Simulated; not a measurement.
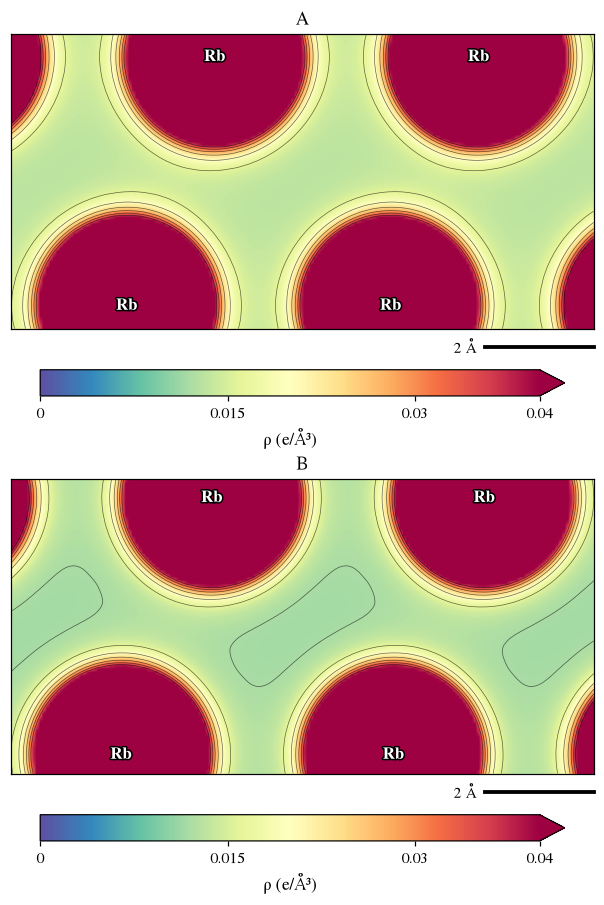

Rb. The valence pseudo-density of two cells that differ in size, on the (011̄) plane of each (indices in the axes of the calculation cell), at one length scale and on one colour scale: B has 96.8 Å³ an atom and A 88.0.

Space group Im-3m; computed without spin polarisation.

Theory: DFT PBEsol, scalar-relativistic, plane waves, PAW.

The larger cell:

```cif
data_structure
_symmetry_space_group_name_H-M 'P 1'
_symmetry_Int_Tables_number 1
_cell_length_a 5.0108
_cell_length_b 5.0108
_cell_length_c 5.0108
_cell_angle_alpha 109.471
_cell_angle_beta 109.471
_cell_angle_gamma 109.471
_cell_volume 96.85
loop_
_atom_site_label
_atom_site_type_symbol
_atom_site_fract_x
_atom_site_fract_y
_atom_site_fract_z
_atom_site_occupancy
Rb1 Rb 0.00000 0.00000 0.00000 1
```

The smaller cell: a = 4.854 Å, b = 4.854 Å, c = 4.854 Å, α = 109.47°, β = 109.47°, γ = 109.47°.

Question: What changes from the larger cell to the smaller?

Answer: From the larger cell to the smaller, the shortest Rb–Rb contact goes from 5.01 to 4.85 Å, and the density at its midpoint from 0.01 to 0.01 e/Å³; the pressure goes from −0.3 to 0.0 GPa.

Wall time of the runs: PBEsol single point, 2.8 s on one thread of Arm Neoverse V2; PBEsol cell relaxation, 3.2 s on 2 threads of Arm Neoverse V1. The times give a sense of scale, and aren't a controlled comparison. The hosts were shared, and the program was a development build.
